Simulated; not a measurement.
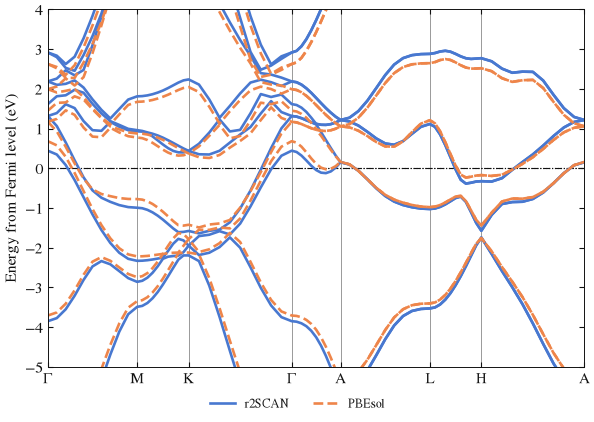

Band structures of hcp Hf, space group P6_3/mmc, 2 atoms in the cell (a = 3.197 Å, c = 5.058 Å (hexagonal axes)), by two methods on the same cell. Each is counted from its own Fermi level.

### What changes from one method to the other?

Both give a metal. Levels within 1 eV of the Fermi level in either run differ by 0.09 eV on average and by 0.24 eV at most (at Γ). Filled levels 1 to 5 eV under it lie 0.13 eV higher on average in PBEsol than in r2SCAN.

Settings. r2SCAN: all-electron LAPW, no spin polarisation, no spin-orbit coupling, 10×10×5 k mesh, Fermi-Dirac smearing of 0.05 eV. PBEsol: all-electron LAPW, inner shells corrected to Dirac's equation, no spin polarisation, no spin-orbit coupling, 10×10×5 k mesh, Fermi-Dirac smearing of 0.05 eV.

The cell is at −0 GPa in r2SCAN and −4 GPa in PBEsol. Spin-orbit coupling is left out, which matters for Hf.

Wall-clock times with 2 atoms in the input: PBEsol band structure, 26 s; r2SCAN band structure, 31 s. They ran on one thread of Arm Neoverse V1. The times give a sense of scale, and aren't a controlled comparison. The hosts were shared with other jobs. The program was a development build.
